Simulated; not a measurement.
**Geometry relaxation of GaO2 (part 2 of 3)**

Continued. System: GaO2 (slab, 12 atoms in the cell). Method: DFT PBE, scalar-relativistic, plane waves, PAW, no spin polarisation; cutoff 420 eV, 9×5×1 k-mesh, Gaussian smearing of 0.05 eV. The structure derives from an entry of the Crystallography Open Database. It belongs to a series of runs on one base structure; here: (1 0 0) slab, atoms relaxed.

Geometry of the input (Å; fractional positions):
```
3.0835  0.0000  0.0000
0.0000  5.8775  0.0000
0.0000  0.0000  21.1466
O  0.0000  0.0077  0.3547
O  0.0000  0.4904  0.3592
Ga 0.5000  0.4986  0.4084
Ga 0.0000  0.9837  0.4476
O  0.5000  0.7762  0.4505
O  0.5000  0.2262  0.4563
O  0.0000  0.0209  0.5437
O  0.0000  0.4709  0.5495
Ga 0.5000  0.2634  0.5524
Ga 0.0000  0.7485  0.5916
O  0.5000  0.7567  0.6408
O  0.5000  0.2394  0.6453
```

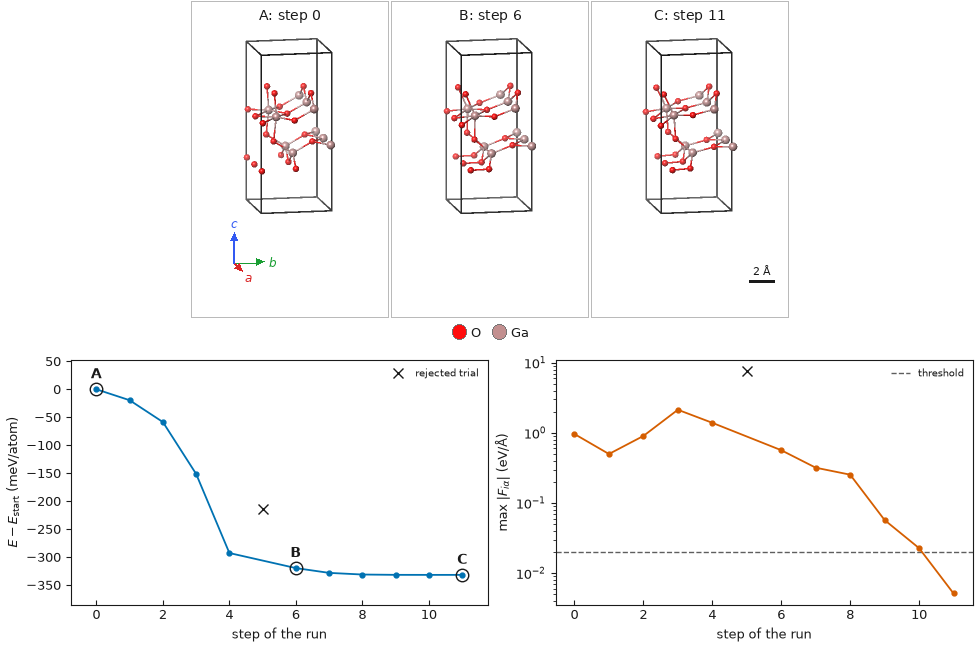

**Figure 1.** Frames of the relaxation (ball-and-stick view of the 2 × 1 repeat of the cell, with the vacuum cut short, seen slightly off an axis) above the curves, on which the letters mark them (the first geometry is step 0 here and step 1 in the log).

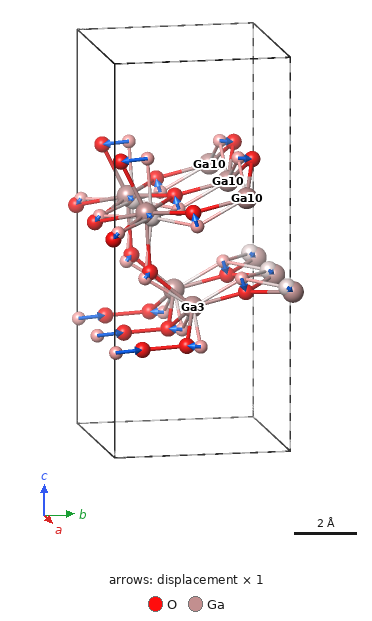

**Figure 2.** Start (faint) and end (solid) with the displacements as blue arrows, at true length (ball-and-stick view of the 2 × 1 repeat of the cell, with the vacuum cut short, seen slightly off an axis). The largest moves, 0.89 Å, are those of O1 and O12. Largest moves by element: O 0.89 Å, Ga 0.24 Å. The cell stays as it was. Among the contacts that change: O11–O12 2.838 → 1.487 Å, Ga4–O7 2.042 → 1.983 Å, Ga4–O6 2.108 → 2.154 Å, Ga10–O11 1.860 → 1.906 Å. New near contacts form: O11–O12 (2.84 → 1.49 Å), O1–O2 (2.84 → 1.49 Å). Among the angles that change: Ga3–O6–Ga9 116.2° → 134.0°, Ga3–O6–Ga4 121.6° → 109.6°, O1–Ga4–O7 169.7° → 158.0°. Over 11 geometry steps the energy falls by 332 meV per atom. Largest force component: 0.96 eV/Å at the start, 0.0051 eV/Å at the end. The line search rejected the trial step at point 5 (counted from 0) and went back. (Atoms are counted from 1 in the order of the input.)

```
WARN: The output density's exchange-correlation potential varies sharply where the density is thin. Do not read a vacuum level from v_tot or v_xc, or from such a field of the output density. On a cell that repeats whose density bears no net charge and no dipole along the vacuum's axis use v_es (v_loc + v_h of the components); under efield.dipole_correction with no amplitude use v_es + v_field, which holds any external_charges[].barrier, or the levels of the report's work_function block, which leave it out; under a non-zero efield.amplitude the vacuum is tilted and has no level; on a cell that repeats and bears such a dipole with no correction it is tilted too, and efield.dipole_correction with no amplitude gives each side of its ramp a level where efield: is served; in a cell that repeats whose density bears a net charge (total_charge, or a fill off its count) it is curved and has none; of a slab under crystal.periodic whose density bears no net charge use v_es, which has a level on each side, short of where the two are joined; of another it falls or rises all the way out and has none; of a slab beside external_charges read slab_vacuum_level instead, which it has where they leave it neutral. The grid or the basis barely resolves most such structure, and the values can differ between equally converged runs; as a rule a tighter scf.convergence.dr2_threshold does not remove it. Where the density itself ripples (under the LDA too) a higher basis.ecutwfc lessens it. The files hold the spikes' plane waves up to the density's cutoff. Files: v_tot_of_output_density and the like, and their columns of v_z.tsv (output.write_potential); v_xc_of_output_density and the like, and their columns of v_comp_z.tsv (output.write_potential_components). Measured: with its Gaussian average of σ = 0.25 Å subtracted twice, the exchange-correlation potential is over 0.1 eV at 264 of the grid points where the equally averaged density (valence and model cores) is under 1e-3 e/Å³, and 0.251 eV at the most among them, at an averaged density of 9.5e-4 e/Å³. The input density's (outcome.potential() and, of a run that writes arrays, v_tot and v_xc) is over 0.1 eV, so measured, at 256 points of its own thin density, 0.252 eV at the most. See output.write_potential in the manual, Limitations
SCF converged after 6 iterations
Free energy (F): -19666.682547 eV
Harris-Foulkes:  -19666.682547 eV  (|F-HF|=5.23e-9)
Internal energy: -19666.682547 eV  (E = F + TS)
E sigma→0 (E₀):  -19666.682547 eV
Fermi energy:    -1.165000 eV
Dipole field:    D = 0.000002 V/Å  (p = 0.000003 e·Å, saw-weighted, corrected)
Work function:   Φ+ = 6.2616 eV   Φ− = 6.2616 eV
Levels:          The Fermi level and band energies are counted from a zero that moves with the ramp; work functions are not
--- Per-component energies (eV) ---
  E_band       = -1220.679447
  E_kinetic    = 1851.747263
  E_local      = -90937.701270  (includes V_loc(G=0)·N_el)
  E_nonlocal   = 2114.703158
  E_hartree    = 44353.674844
  E_xc         = -854.072512
  E_vxc        = -970.126270  (∫ρ·V_xc dr)
  E_paw        = -9252.258311  (= ΣΔE_a)
  E_vpaw       = -1986.684408  (= ΣTr[D̂ρ^β])
  E_aug_tail   = 0.018845  (compensation charges beyond the density's cutoff)
  E_efield     = 0.000000  (sawtooth field / dipole correction)
  E_vefield    = -0.000000  (∫n·V_field dr)
  E_ewald      = 33057.205438
  E_smearing   = -0.000000  (= −TS)
  E_closure    = 0.000000  (closes the sum)
  Σ components = -19666.682547   (vs F -19666.682547, Δ=0.00e0)
--- Forces (eV/Å), atoms counted from 1 ---
  atom   1  O      0.00000000    -0.00275733    -0.00226939
  atom   2  O      0.00000000    -0.00177864    -0.00029322
  atom   3  Ga     0.00000000    -0.00325540    -0.00111853
  atom   4  Ga     0.00000000     0.00420560    -0.00056225
  atom   5  O      0.00000000     0.00198338    -0.00008986
  atom   6  O      0.00000000     0.00513565     0.00087660
  atom   7  O      0.00000000    -0.00510927    -0.00082025
  atom   8  O      0.00000000    -0.00198621     0.00009868
  atom   9  Ga     0.00000000    -0.00423167     0.00049843
  atom  10  Ga     0.00000000     0.00327276     0.00107989
  atom  11  O      0.00000000     0.00177857     0.00031815
  atom  12  O      0.00000000     0.00274168     0.00228114
  max |Σ_I F_I| component: 8.96e-7 eV/Å
--- Band table (eV; the first three rows and the last of 15) ---
  k-point 0: bands = ["-23.7473", "-23.7308", "-21.3022", "-20.5957", "-20.2617", "-20.1861", "-18.1041", "-18.0687", "-16.4655", "-16.4639", "-16.3218", "-16.3126", "-16.2134", "-16.2128", "-16.1626", "-16.0963", "-16.0280", "-15.9481", "-15.8069", "-15.7677", "-15.7517", "-15.7111", "-15.6529", "-15.5935", "-15.5650", "-15.5588", "-15.4355", "-15.2056", "-9.5879", "-9.0469", "-8.8308", "-8.6012", "-7.4332", "-7.2181", "-6.6226", "-6.5345", "-5.9212", "-5.5575", "-5.3914", "-5.1526", "-4.8375", "-4.5228", "-4.1859", "-4.0233", "-3.9340", "-3.6602", "-2.8133", "-2.7891", "-1.9152", "-1.9070", "-0.4789", "1.0001", "1.5505", "1.7039", "3.3216", "3.6257", "4.3353", "4.4958", "4.7515", "4.8043", "4.9841", "5.6924"]
  k-point 1: bands = ["-23.7432", "-23.7282", "-21.2739", "-20.5763", "-20.3361", "-20.1928", "-18.1078", "-18.0710", "-16.4653", "-16.4639", "-16.3244", "-16.3111", "-16.2094", "-16.2090", "-16.1875", "-16.1689", "-16.1092", "-15.8673", "-15.8116", "-15.7725", "-15.7653", "-15.7099", "-15.6440", "-15.5939", "-15.5678", "-15.5650", "-15.3122", "-15.1350", "-9.7712", "-9.1904", "-8.7782", "-8.1762", "-7.4198", "-7.0629", "-6.5868", "-6.5156", "-6.0017", "-5.9853", "-5.1765", "-5.1508", "-4.8906", "-4.5564", "-4.3601", "-4.0103", "-3.9677", "-3.6734", "-2.9083", "-2.8005", "-1.8920", "-1.8854", "-0.2963", "0.6066", "1.5791", "2.1811", "3.2810", "3.5482", "3.9207", "4.3617", "4.9143", "5.1523", "5.4696", "5.6700"]
  k-point 2: bands = ["-23.7364", "-23.7240", "-21.2193", "-20.5703", "-20.3911", "-20.2522", "-18.1135", "-18.0748", "-16.4650", "-16.4637", "-16.3285", "-16.3083", "-16.2585", "-16.2426", "-16.2029", "-16.2025", "-16.1409", "-15.8196", "-15.8140", "-15.7804", "-15.7579", "-15.7273", "-15.6314", "-15.5945", "-15.5830", "-15.5649", "-15.1537", "-15.0226", "-9.8890", "-9.4858", "-8.5894", "-7.6977", "-7.2275", "-6.8072", "-6.5211", "-6.4966", "-6.4868", "-6.1264", "-5.2207", "-5.1192", "-4.9603", "-4.6477", "-4.6137", "-4.0827", "-4.0153", "-3.6955", "-2.9716", "-2.8223", "-1.8552", "-1.8528", "0.0187", "0.2649", "1.6727", "2.5378", "3.2168", "3.3791", "3.7058", "4.1736", "5.3445", "5.5505", "5.8237", "5.9871"]
  k-point 14: bands = ["-23.4909", "-23.4893", "-20.5290", "-20.4176", "-20.2874", "-20.2365", "-17.9436", "-17.9338", "-16.3110", "-16.3097", "-16.2640", "-16.2622", "-16.2254", "-16.2247", "-16.1602", "-16.1477", "-15.9046", "-15.8626", "-15.6882", "-15.6837", "-15.6315", "-15.6286", "-15.6135", "-15.5912", "-15.4098", "-15.2664", "-15.1967", "-15.0663", "-9.8322", "-9.7241", "-9.0157", "-8.9083", "-7.8693", "-7.8221", "-7.5678", "-7.4572", "-6.8429", "-6.7402", "-6.2813", "-5.9852", "-5.2788", "-5.1864", "-4.7217", "-4.6501", "-4.2704", "-4.1491", "-3.0587", "-2.9853", "-2.8640", "-2.8076", "1.6571", "1.6810", "3.2503", "3.2840", "3.5191", "3.9389", "4.4919", "4.9566", "6.1777", "6.2764", "7.2578", "7.4537"]
--- Relaxed structure (12 steps of the walk, 11 accepted, 0 SCFs on fresh bases) ---
  F+E_penalty+E_count = -19666.68254663 eV   max|allowed force component| = 5.136e-3 eV/Å
  atoms:
    - { symbol: O, position: [0.0, 0.15827067075588702, 0.35786729466326] }
    - { symbol: O, position: [0.0, 0.4109320854182573, 0.3616201827494986] }
    - { symbol: Ga, position: [0.5, 0.49601636701597, 0.40901692092925473] }
    - { symbol: Ga, position: [0.0, 1.0150504967102705, 0.4403960553147476] }
    - { symbol: O, position: [0.5, 0.7995407729246504, 0.42884338239499503] }
    - { symbol: O, position: [0.5, 0.2539110267856455, 0.4660185135796365] }
    - { symbol: O, position: [0.0, -0.006813562390862182, 0.5339814072524467] }
    - { symbol: O, position: [0.0, 0.4475572887478175, 0.5711565961470533] }
    - { symbol: Ga, position: [0.5, 0.23204774914112733, 0.5596040237500332] }
    - { symbol: Ga, position: [0.0, 0.7510816044137822, 0.5909831516065133] }
    - { symbol: O, position: [0.5, 0.8361662567398637, 0.6383797805391603] }
    - { symbol: O, position: [0.5, 0.08882767113759048, 0.6421326910734002] }
```

**Trajectory as extended XYZ (Å, eV, eV/Å), 12 frames, from step=1 to step=12**
```
12
Lattice="3.0835 0.0000 0.0000 0.0000 5.8775 0.0000 0.0000 0.0000 21.1466" Properties=species:S:1:pos:R:3:forces:R:3 step=1 energy=-19662.70130
O     0.0000    0.0453    7.5000    0.0000   0.1933   0.5913
O     0.0000    2.8821    7.5963    0.0000  -0.1549   0.3149
Ga    1.5418    2.9307    8.6362    0.0000  -0.3578  -0.9633
Ga    0.0000    5.7816    9.4661    0.0000   0.4161  -0.4682
O     1.5418    4.5620    9.5264    0.0000  -0.0843   0.2935
O     1.5418    1.3295    9.6500    0.0000   0.0434   0.3872
O     0.0000    0.1228   11.4965    0.0000  -0.0434  -0.3872
O     0.0000    2.7678   11.6201    0.0000   0.0843  -0.2935
Ga    1.5418    1.5483   11.6805    0.0000  -0.4161   0.4682
Ga    0.0000    4.3992   12.5104    0.0000   0.3578   0.9633
O     1.5418    4.4478   13.5502    0.0000   0.1549  -0.3149
O     1.5418    1.4070   13.6466    0.0000  -0.1933  -0.5912
12
Lattice="3.0835 0.0000 0.0000 0.0000 5.8775 0.0000 0.0000 0.0000 21.1466" Properties=species:S:1:pos:R:3:forces:R:3 step=2 energy=-19662.93536
O     0.0000    0.1697    7.5243    0.0000   0.4171   0.3699
O     0.0000    2.8079    7.5484    0.0000  -0.3572   0.2114
Ga    1.5418    2.9007    8.5737    0.0000  -0.2563  -0.5000
Ga    0.0000    5.7902    9.4570    0.0000   0.2658  -0.2196
O     1.5418    4.5428    9.4815    0.0000  -0.0719   0.0422
O     1.5418    1.3402    9.6623    0.0000   0.0895   0.4086
O     0.0000    0.1121   11.4842    0.0000  -0.0895  -0.4087
O     0.0000    2.7871   11.6650    0.0000   0.0718  -0.0423
Ga    1.5418    1.5397   11.6895    0.0000  -0.2659   0.2197
Ga    0.0000    4.4292   12.5729    0.0000   0.2563   0.4999
O     1.5418    4.5219   13.5982    0.0000   0.3572  -0.2112
O     1.5418    1.2826   13.6222    0.0000  -0.4172  -0.3700
12
Lattice="3.0835 0.0000 0.0000 0.0000 5.8775 0.0000 0.0000 0.0000 21.1466" Properties=species:S:1:pos:R:3:forces:R:3 step=3 energy=-19663.40354
O     0.0000    0.3640    7.5350    0.0000   0.9041   0.1709
O     0.0000    2.6946    7.5289    0.0000  -0.8586  -0.0322
Ga    1.5418    2.8678    8.5393    0.0000  -0.1500   0.1496
Ga    0.0000    5.8123    9.4316    0.0000   0.2095  -0.0037
O     1.5418    4.5449    9.4086    0.0000  -0.1727  -0.2664
O     1.5418    1.3540    9.6939    0.0000   0.2396   0.3175
O     0.0000    0.0984   11.4526    0.0000  -0.2397  -0.3175
O     0.0000    2.7850   11.7379    0.0000   0.1727   0.2664
Ga    1.5418    1.5176   11.7149    0.0000  -0.2094   0.0033
Ga    0.0000    4.4621   12.6073    0.0000   0.1500  -0.1494
O     1.5418    4.6353   13.6176    0.0000   0.8582   0.0318
O     1.5418    1.0883   13.6115    0.0000  -0.9037  -0.1704
12
Lattice="3.0835 0.0000 0.0000 0.0000 5.8775 0.0000 0.0000 0.0000 21.1466" Properties=species:S:1:pos:R:3:forces:R:3 step=4 energy=-19664.51686
O     0.0000    0.5581    7.5542    0.0000   2.0558  -0.0931
O     0.0000    2.5239    7.5376    0.0000  -2.1361  -0.3441
Ga    1.5418    2.8224    8.5268    0.0000   0.0570   1.0846
Ga    0.0000    5.8304    9.4094    0.0000   0.2360   0.1304
O     1.5418    4.5362    9.3518    0.0000  -0.3508  -0.7408
O     1.5418    1.3620    9.7410    0.0000   0.4594   0.0574
O     0.0000    0.0903   11.4055    0.0000  -0.4594  -0.0574
O     0.0000    2.7936   11.7947    0.0000   0.3508   0.7407
Ga    1.5418    1.4995   11.7371    0.0000  -0.2360  -0.1301
Ga    0.0000    4.5075   12.6198    0.0000  -0.0569  -1.0844
O     1.5418    4.8060   13.6089    0.0000   2.1358   0.3441
O     1.5418    0.8942   13.5923    0.0000  -2.0555   0.0926
12
Lattice="3.0835 0.0000 0.0000 0.0000 5.8775 0.0000 0.0000 0.0000 21.1466" Properties=species:S:1:pos:R:3:forces:R:3 step=5 energy=-19666.21362
O     0.0000    0.7527    7.5674    0.0000   1.1636  -0.0925
O     0.0000    2.3426    7.5594    0.0000  -1.3902  -0.1445
Ga    1.5418    2.7986    8.5402    0.0000   0.5095   1.1276
Ga    0.0000    5.8602    9.3949    0.0000  -0.0022  -0.1978
O     1.5418    4.5414    9.3043    0.0000  -0.3298  -0.8957
O     1.5418    1.3825    9.7811    0.0000   0.3344  -0.1223
O     0.0000    0.0698   11.3654    0.0000  -0.3344   0.1223
O     0.0000    2.7885   11.8422    0.0000   0.3297   0.8957
Ga    1.5418    1.4697   11.7516    0.0000   0.0021   0.1978
Ga    0.0000    4.5313   12.6063    0.0000  -0.5093  -1.1277
O     1.5418    4.9872   13.5871    0.0000   1.3914   0.1447
O     1.5418    0.6997   13.5792    0.0000  -1.1649   0.0924
```

Cost: the PBE relaxation behind this (12 atoms in its input) needed 11 min of wall time on one thread of Intel Xeon Platinum 8259CL (Skylake/Cascade Lake), with a peak memory of 0.73 GiB. Launch command: `dft run input.yaml --threads 1 --pin off --max-ram 2560MiB --backend cpu --events-out ev --progress --plain --runs-dir out`. The host was shared, so the time is rough. The program was a development build.
